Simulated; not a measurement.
System: ScPt₃, space group Pm-3m (No. 221).

Structure:
```xyz
4
Lattice="3.9241 0.0000 0.0000 0.0000 3.9241 0.0000 0.0000 0.0000 3.9241" Properties=species:S:1:pos:R:3 pbc="T T T"
Sc    0.0000    0.0000    0.0000
Pt    0.0000    1.9620    1.9620
Pt    1.9620    0.0000    1.9620
Pt    1.9620    1.9620    0.0000
```

Computed with an electronic-structure code: mode Grüneisen parameters, minus d ln(frequency) over d ln(volume), from cells at 0.98 and 1.02 times the rest volume with shape and atoms relaxed, modes matched by rank; plane waves with PAW datasets, Γ-centred k mesh. Level: LDA, no spin polarisation.

- wave cutoff: 420 eV
- k mesh: 10×10×10
- occupations: Fermi–Dirac
- smearing width: 0.15 eV
- phonon method: linear response
- q mesh: 1×1×1

What does the calculation give for the mode Grüneisen parameters against frequency?

They run from 2.35 to 2.49; none is negative, so every mode shown stiffens under compression.

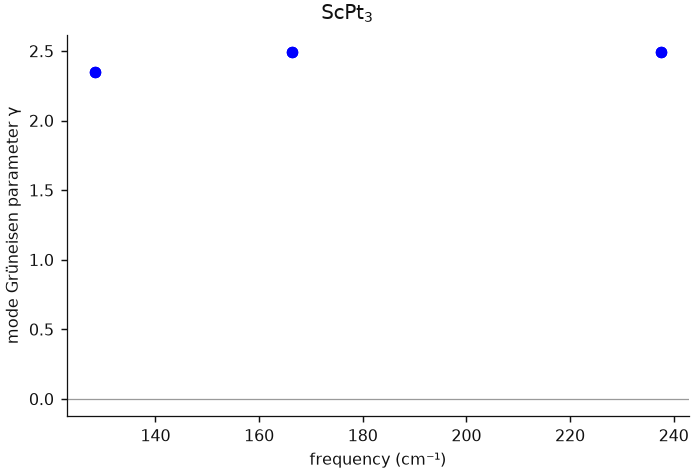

Limits of the calculation: metal sensitive to the k mesh.

Wall time of the runs: LDA single point (2 runs, 4 atoms), 6.1 to 8 s each; LDA cell relaxation (4 atoms), 32 s; LDA phonon run (3 runs), 3.7 to 4 min each. They ran on one thread of Arm Neoverse V1. Each time covers all that its run computed. The hosts were shared, and the program was a development build.
